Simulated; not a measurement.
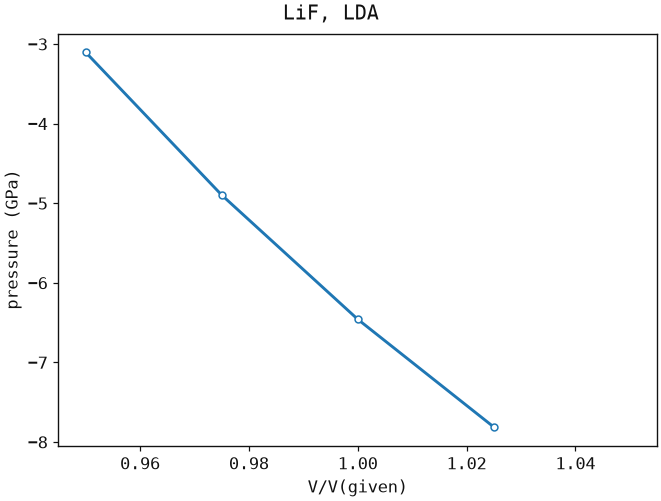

The picture above shows the pressure against V/V(given) for LiF, space group Fm-3m (No. 225).

The given structure:
```cif
data_structure
_symmetry_space_group_name_H-M 'P 1'
_symmetry_Int_Tables_number 1
_cell_length_a 2.8482
_cell_length_b 2.8482
_cell_length_c 2.8482
_cell_angle_alpha 60.000
_cell_angle_beta 60.000
_cell_angle_gamma 60.000
_cell_volume 16.34
loop_
_atom_site_label
_atom_site_type_symbol
_atom_site_fract_x
_atom_site_fract_y
_atom_site_fract_z
_atom_site_occupancy
Li1 Li 0.00000 0.00000 0.00000 1
F1 F 0.50000 0.50000 0.50000 1
```

Calculation: periodic Kohn-Sham DFT of a crystal at fixed atoms, scaled to the stated factor times the given cell; pressure positive in compression. Level: LDA.

method frozen-core PAW; relativity scalar; k mesh 10×10×10; occupations Fermi–Dirac; smearing width 0.03 eV; wave cutoff 420 eV; PAW set soft_2.

V(given) is 8.17 Å³/atom.

The point at V/V(given) 1.050 is left out of the plot. What does the calculation give there?

```tsv
V/V(given)	pressure (GPa)
1.050	-8.982
```

Caveats: PAW files made with PBE; the volumes run don't bracket the minimum of the energy, so any equilibrium value is extrapolated.

Time and hardware: 5 timed runs behind this (inputs of 2 atoms) took 1 to 7.3 s of wall time each (median 1.1 s), on one thread of Arm Neoverse V2. Launch command: `dft run input.yaml --threads 1 --pin off --max-ram 3072MiB --backend cpu --events-out ev --progress --plain --runs-dir out`. The hosts were shared with other jobs. The program was a development build.
